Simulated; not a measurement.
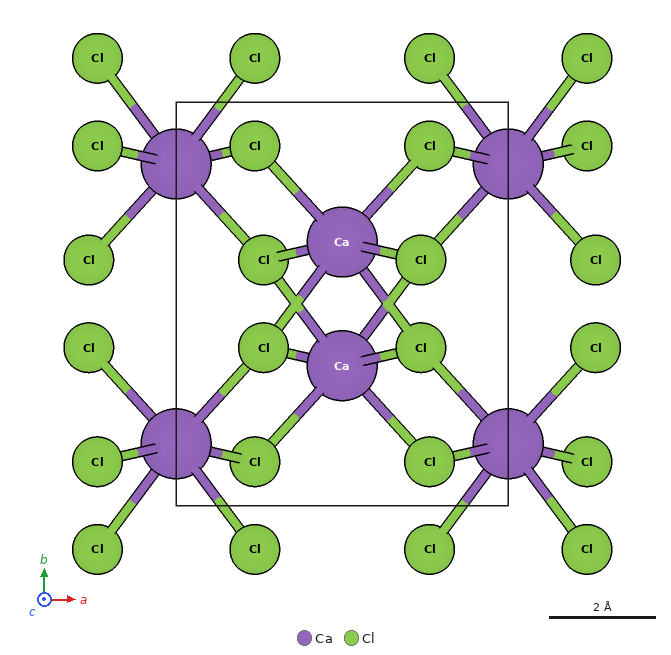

The figure gives a ball-and-stick picture of the atoms, viewed along the c axis. The wireframe shows the conventional unit cell. Some neighbours outside the box are added.

The lattice constants are a = 6.30 Å, b = 7.66 Å, c = 6.94 Å, α = 90.00°, β = 90.00°, γ = 90.00°.

The composition is CaCl2.

Q: To which atoms is each Cl bonded?

A: Three Ca at about 2.7 Å.

Q: How many neighbours does Ca have, and of what kind?

A: Six Cl in a distorted octahedral arrangement at about 2.7 Å.

Q: Is the bonded network molecular, chain-like, layered or three-dimensional?

A: The bonds build a three-dimensional framework.

Starting structure: a structure listed in the Materials Project. Earlier steps of the study may have refined or changed the cell and positions. It was run through an electronic-structure code as a DFT input.

Cost: the PBE single point behind this (12 atoms in its input) needed 60 s on one thread of Arm Neoverse N1, with a peak memory of 0.69 GiB. The host was shared, so the time is rough. The program was a development build.
